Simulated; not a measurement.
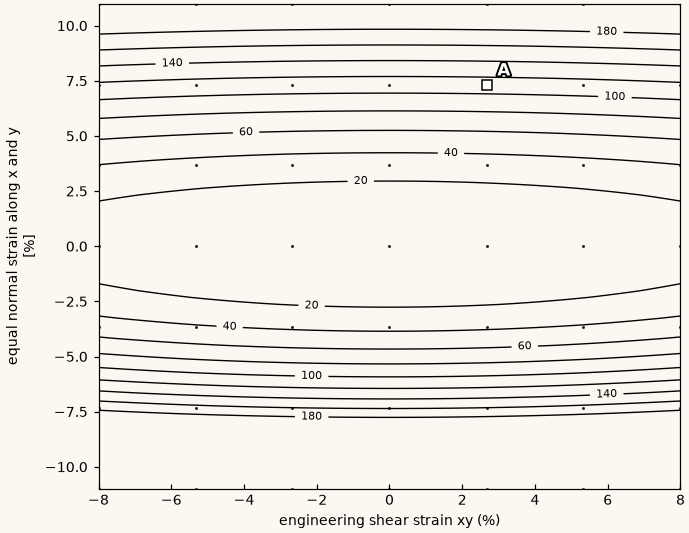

SnO (Pmn2_1, No. 31; 4 atoms in the cell). The energy is mapped over two homogeneous strains (x along [1 0 0], y along [0 1 0], z along [0 0 1] of the conventional cell). The first coordinate is: engineering shear strain xy; the second: equal normal strain along x and y. Nothing is relaxed (fractional coordinates fixed). The grid has 7 × 7 points; 28 points were computed and 21 follow by symmetry. Points are written as (first, second). All energies are given in meV/atom relative to the lowest grid point. Theory: DFT PBE+D3(BJ), scalar-relativistic, plane waves, PAW. Settings: cutoff 520 eV, k-mesh 8×6×8 in the order of the run's cell vectors, gaussian smearing 0.05 eV, no spin polarisation.

In the figure: contour lines labelled in meV/atom (none above 180), dots at the grid points, the point A. Between grid points the surface is interpolated.

**Is A at rest? If not, where is it pushed?**

A, at (2.7 %, 7.3 %), is not a stationary point. The computed force is 0.6 meV/atom for each 1 % towards smaller values of engineering shear strain xy and 27 meV/atom for each 1 % towards smaller values of the second coordinate.

Timing: the run behind this (4 atoms in its input) took 5.4 min (wall time) on one thread of Intel Xeon 6975P-C (Granite Rapids). The command was `dft run input.yaml --threads 1 --pin off --max-ram 2048MiB --backend cpu --events-out ev --progress --plain --runs-dir out`. The host was shared with other jobs. The program was a development build.
